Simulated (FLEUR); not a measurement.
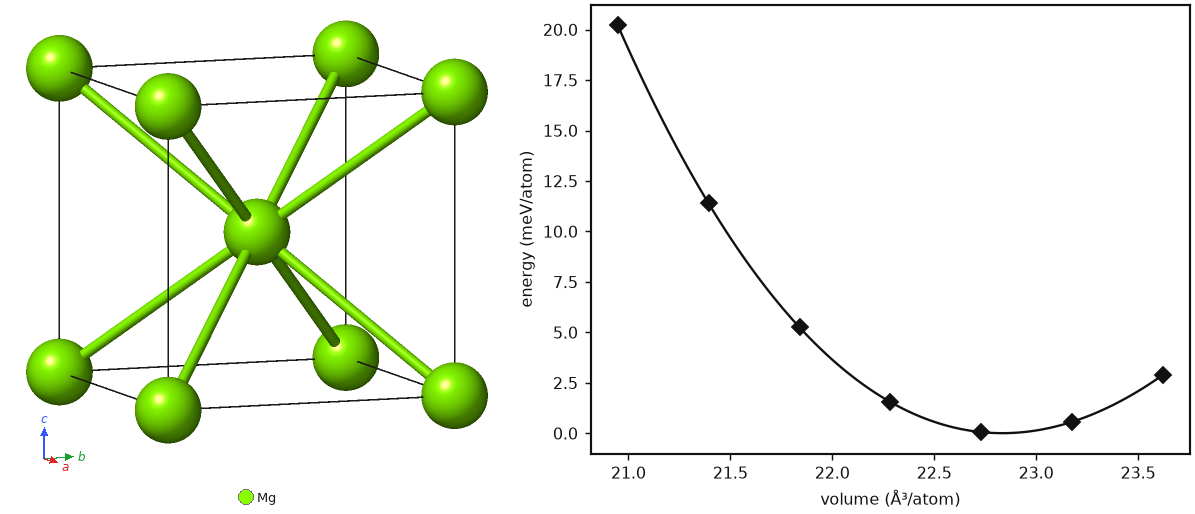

Calculation (FLEUR MaX-R8.1 (later development tree)): all-electron LAPW DFT, no spin polarisation; energies at scaled volumes of the given cell, shape and fractions fixed, counted from the fit's minimum, third-order Birch-Murnaghan fit. Level: PBE.

- k mesh: 11×11×11
- occupations: Fermi–Dirac
- smearing width: 0.05 eV
- potentials: all electron
- program settings: basis FLAPW, kmax 3.8 1/bohr

Cell as given: a = 3.071 Å, b = 3.071 Å, c = 3.071 Å, α = 109.47°, β = 109.47°, γ = 109.47°; 1 atom.

Caption: Energy against volume for Mg, space group Im-3m (No. 229). The conventional cell is drawn beside the plot.

A third-order Birch–Murnaghan fit gives V0 = 22.83 Å³/atom, B0 = 36 GPa and B′ = 4.0. The energy is 20.22 meV/atom at volume 20.95 Å³/atom and 2.89 meV/atom at 23.62 Å³/atom; the lowest computed point is at volume 22.73 Å³/atom (0.05 meV/atom).
